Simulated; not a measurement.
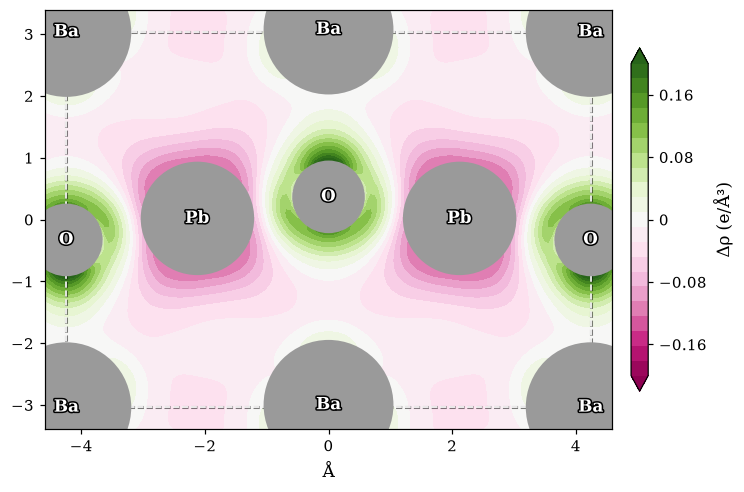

Figure. BaPbO₃. Bonding charge density, ρ(crystal) − Σ ρ(neutral atoms): a map on the (101̄) plane of the conventional cell, with grey discs over the atomic cores. Cores are masked to 1.0 Å (Ba), 0.9 Å (Pb) and 0.6 Å (O).

Space group C2/m; the calculation finds a residual pressure of about 7 GPa at this fixed cell.

The calculation used DFT PBE, scalar-relativistic, plane waves, PAW.

In a PAW calculation such maps are meaningful between the atoms, not at the nuclei.

**Describe the bonding charge.**

O–Pb (2.15 Å): Δρ is −0.010 e/Å³ at the midpoint (close to a masked core, so read it with care).
- Ba–O (2.71 Å): Δρ is +0.015 e/Å³ at the midpoint, so little or no bond charge builds up halfway.
- Over the whole cell, outside the masked cores, the largest gain lies at the edge of the masked core of O, and the largest loss lies at the edge of the masked core of Pb.
- The rearranged charge, half the integral of |Δρ|, is about 0.30 e an atom.
- Bader charges: Ba +1.55, Pb +2.03 and O −1.19 e.

Time and hardware: the run behind this (10 atoms in its input) took 99 s of wall time on 2 threads of Arm Neoverse N1, with a peak memory of 0.7 GiB. Command: `dft run input.yaml --threads 2 --pin off --max-ram 4096MiB --backend cpu --events-out ev --progress --plain --runs-dir out`. The host was shared, and the program was a development build.
